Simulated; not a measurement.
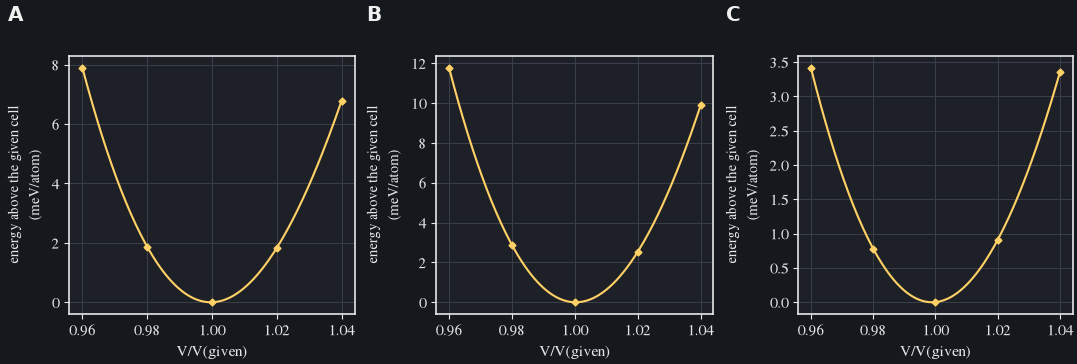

Each panel shows the energy above the given cell against V/V(given) for one of these solids: Li₂S, Fm-3m (No. 225), 13.9 Å³/atom; Sb₂Au, Fm-3m (No. 225), 25.6 Å³/atom; ScF₃, R32 (No. 155), 16.8 Å³/atom.

Method: plane-wave density functional theory, PAW datasets, Gaussian smearing 0.05 eV: equation of state, the given zero-pressure cell scaled in volume with shape and atoms relaxed (as far as symmetry leaves them free). Level: revPBE with D3(BJ), no spin polarisation. The state reached is without moments.

Which panel belongs to which solid?

A is ScF₃ (energy above the given cell from 0.00 meV/atom to 7.90 meV/atom); B is Sb₂Au (energy above the given cell from 0.00 meV/atom to 11.78 meV/atom); C is Li₂S (energy above the given cell from 0.00 meV/atom to 3.42 meV/atom).

For Sb₂Au, limits of the calculation: no spin-orbit coupling, which matters for these elements.

Run times: 15 of the runs behind this (inputs of 3 to 4 atoms) took 0.39 to 7.4 s of wall time each (median 0.88 s), on 4 threads of Arm Neoverse N1 or Arm Neoverse V1. The hosts were shared, and the program was a development build.
